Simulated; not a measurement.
Take the following structure.

```xyz
6
Lattice="2.8709 0.0000 0.0000 -1.4354 2.4862 0.0000 0.0000 0.0000 15.0643" Properties=species:S:1:pos:R:3 pbc="T T T"
W     1.4354    0.8287    9.2041
W     0.0000    1.6575    5.8601
W     0.0000    0.0000   11.5482
W     1.4354    0.8287    1.1720
W     0.0000    1.6575   13.8922
W     0.0000    0.0000    3.5161
```

Question: Work out the structure from the coordinates.

Answer: The element is tungsten. Space group: P-3m1 (No. 164). Lattice: primitive hexagonal. The cell holds six atoms. W takes three kinds of site: 2d with nine W at 2.87 Å; 2c with twelve W in a cuboctahedral arrangement at 2.87 Å; 2d with twelve W in a cuboctahedral arrangement at 2.87 Å. The contacts within bonding distance build W layers parallel to (001).

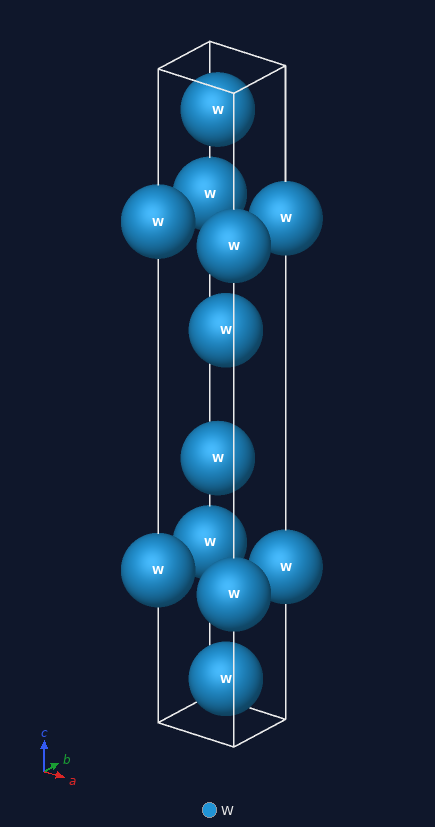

A spheres-only rendering, viewed slightly off an axis. The edges of the conventional unit cell are marked. Colours: tungsten blue.

The cell started as a structure as deposited in the Crystallography Open Database. The crystal was then opened or pressed together across a cut. It was the input of a calculation with the program.

At this level of theory the run's own cell isn't at rest (stretched, at -18 GPa and forces up to 1.1 eV/Å), so its distances can differ from those at equilibrium, the more so the softer the solid.

Timing: the PBEsol single point behind this (6 atoms in its input) took 28 s of wall time on 2 threads of Intel Xeon Platinum 8259CL (Skylake/Cascade Lake), with a peak memory of 0.82 GiB. Launch command: `dft run input.yaml --threads 2 --pin off --max-ram 5120MiB --backend cpu --events-out ev --progress --plain --runs-dir out`. The host was shared with other jobs. The program was a development build.
